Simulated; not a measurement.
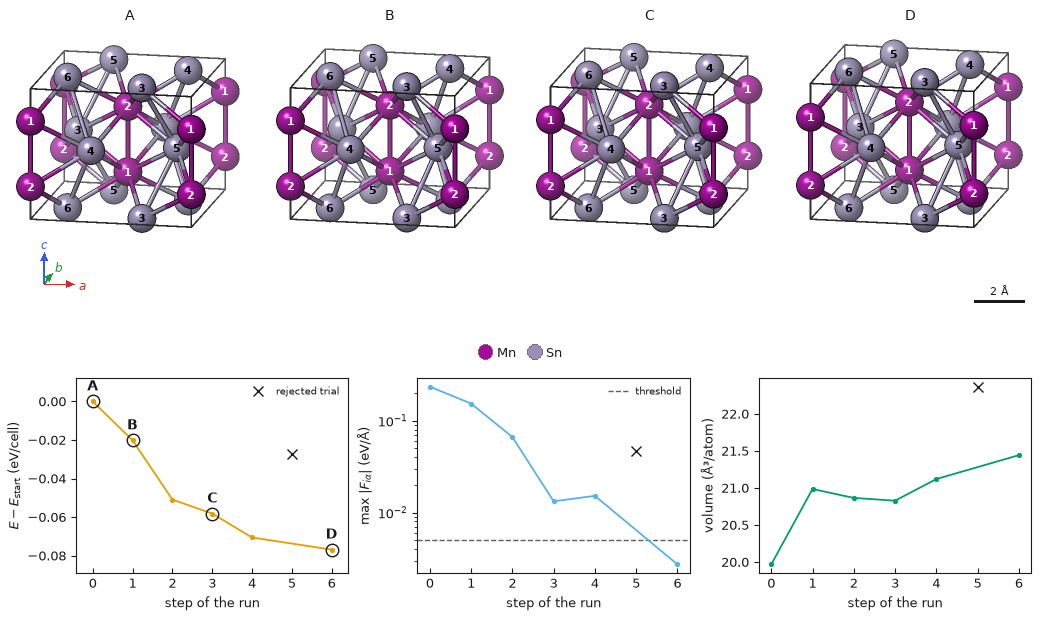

Frames of a relaxation of a crystal of MnSn2 (set up in I4/mcm), marked on the history of the run. The picture is a ball-and-stick view of the conventional cell (2 times the calculation's cell), seen slightly off an axis. Lengths and directions refer to the drawn axes.

Computed with DFT r2SCAN, scalar-relativistic, plane waves, PAW. Set-up: plane-wave cutoff 500 eV; k-point mesh 8 × 8 × 8; occupations gaussian; smearing width 0.1 eV; collinear spin; cell and atoms relaxed; force threshold 0.005 eV/Å; at most 80 steps.

**What happens along the run?**

The run was cut off at its time limit before the program reported convergence, but its last step already meets the force threshold: the largest component is 0.0027 eV/Å against 0.005 eV/Å. The pressure is within 0.03 GPa of its target. After 5 accepted moves (6 points after the start) the energy has fallen by 76.8 meV per cell of the calculation. Largest force component: 0.24 eV/Å at the start, 0.0027 eV/Å at the end. Pressure: 1.71 GPa at the start and 0.03 GPa at the end. The line search rejected the trial step at point 5 of the run, counted from 0. The largest moves relative to the cell, 0.052 Å, are those of Sn3, Sn4, Sn5 and Sn6. Sn5 goes along [−1 −1 0]. Mn stays in place. The volume changes by +7.4 %, with a = b 6.646 → 6.750 Å (+1.6 %), c 5.425 → 5.647 Å (+4.1 %). Some distances before and after: Sn3–Sn5 2.989 → 3.140 Å, Mn1–Mn2 2.712 → 2.824 Å, Sn3–Sn5 (another image) 3.207 → 3.262 Å, Mn1–Sn3 2.845 → 2.891 Å. The space group stays I4/mcm (No. 140). From step 0 to 1: Sn atoms move most (0.12 Å), volume +5.1 %, energy −20.2 meV per cell of the calculation. From step 1 to 3: Sn atoms move most (0.07 Å), volume −0.8 %, energy −38.0 meV per cell of the calculation. From step 3 to 6: volume +3.0 %, energy −18.7 meV per cell of the calculation.

A run of the r2SCAN cell relaxation behind this (6 atoms in its input) was stopped at its time limit after 14 min of wall time on one thread of Intel Xeon at 2.5 GHz (Skylake/Cascade Lake), with a peak memory of 1.2 GiB. Command: `dft run input.yaml --threads 1 --pin off --max-ram 2560MiB --backend cpu --events-out ev --progress --plain --runs-dir out`. The host was shared with other jobs. The program was a development build.
